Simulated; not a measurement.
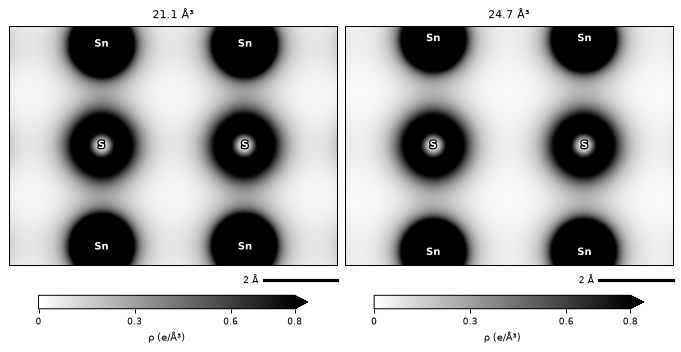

SnS. The valence pseudo-density of cells scaled evenly to different volumes (given per atom above each panel), on the (11̄0) plane of each (indices in the axes of the cell below), at one length scale and on one colour scale.

Computed with DFT PBE+D3(BJ), scalar-relativistic, plane waves, PAW.

The largest cell:

```
CELL_PARAMETERS angstrom
0.00000 2.91269 2.91269
2.91269 0.00000 2.91269
2.91269 2.91269 0.00000
ATOMIC_POSITIONS crystal
Sn 0.50000 0.50000 0.50000
S 0.00000 0.00000 0.00000
```

| volume (Å³/atom) | Sn–S contact in the plane (Å) | ρ at its midpoint (e/Å³) | pressure (GPa) | gap on the mesh (eV) | 
| --- | --- | --- | --- | --- |
| 21.11 | 2.764 | 0.305 | 9.7 | 0.69 | 
| 21.83 | 2.795 | ? | ? | ? | 
| 24.71 | 2.913 | 0.237 | −1.6 | 0.57 | 

Question: Estimate the missing row, and compare with the calculation.

Answer: Over the known rows ln ρ falls by 1.69 per Å of Sn–S distance (the line through the two), which gives 0.289 e/Å³ at 2.795 Å; the calculation gives 0.289 e/Å³. For the pressure, a straight line in volume between the neighbouring rows gives 7.4 GPa; the calculation gives 6.7, lower because pressure rises ever faster on compression. For the gap on the mesh, a straight line in volume between the neighbouring rows gives 0.67 eV; the calculation gives 0.77.

Run times: 3 timed runs behind this (PBE+D3(BJ) single point; inputs of 2 atoms) took 0.76 to 0.86 s of wall time each, on one thread of Intel Xeon 6975P-C (Granite Rapids). Launch command: `dft run input.yaml --threads 1 --pin off --max-ram 2560MiB --backend cpu --events-out ev --progress --plain --runs-dir out`. The hosts were shared, and the program was a development build.
